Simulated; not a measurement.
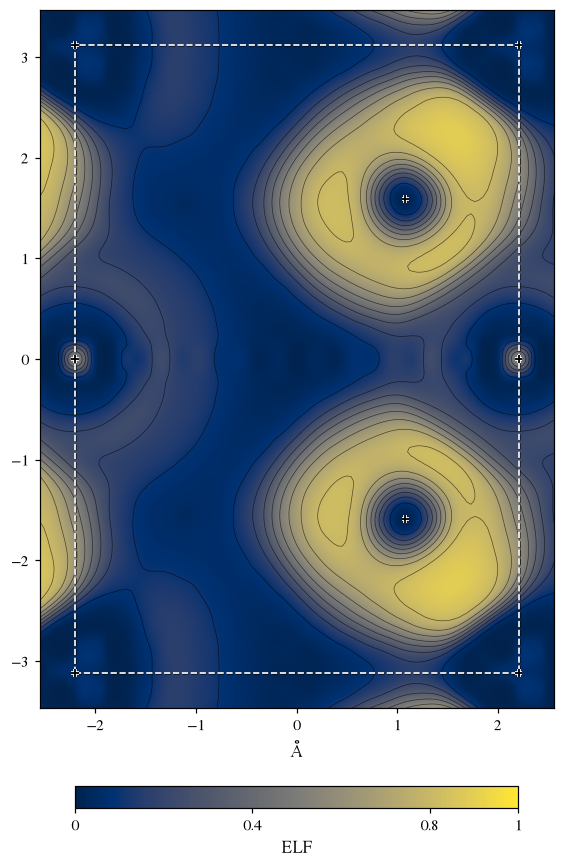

The electron localisation function on a plane through atoms (crosses mark nuclei in the plane).

These are results of DFT PBEsol, scalar-relativistic, plane waves, PAW, not measurements.

Candidates:
A. Al₃GaN₄, a = 4.41 Å, b = 4.41 Å, c = 4.41 Å, α = 90.00°, β = 90.00°, γ = 90.00°. Space group P-43m; a cell that goes back to a database of computed crystals (as listed there, or changed since), not necessarily the ambient phase.
B. Ta, a = 3.19 Å, b = 3.30 Å, c = 3.42 Å, α = 90.00°, β = 90.00°, γ = 90.00°. Space group Immm; changed on purpose from its base cell (strain +0.0350 x Voigt [1, -1, 0, 0, 0, 0], atoms carried along); computed pressure about −3 GPa in this cell; computed without spin polarisation.
C. MgO, a = 4.27 Å, b = 6.04 Å, c = 6.04 Å, α = 90.00°, β = 90.00°, γ = 90.00°. Space group Amm2; changed on purpose from its base cell (atom 1 (Mg) moved +0.100 A along Cartesian [1 1 0]); not relaxed (largest force 0.8 eV/Å); computed pressure about −6 GPa in this cell.

Q: Which system is this?

A: Candidate A: Al₃GaN₄ on the (110) plane of the conventional cell, which holds Al, Ga and N. Al–N (1.90 Å): the ELF peaks at about 0.90 between the atoms: a polar covalent bond. Ga–N (1.95 Å): the ELF peaks at about 0.80 in the valence shell of N, 0.7 Å from its nucleus, and is about 0.45 at the midpoint.

Time and hardware: 3 timed runs behind this (PBEsol single point) took 4.4 to 15 s of wall time each, on 1 to 2 threads of various Arm Neoverse and Intel Xeon processors. Launch command of the longest: `dft run input.yaml --threads 1 --pin off --max-ram 2560MiB --backend cpu --events-out ev --progress --plain --runs-dir out`. The hosts were shared with other jobs. The program was a development build.
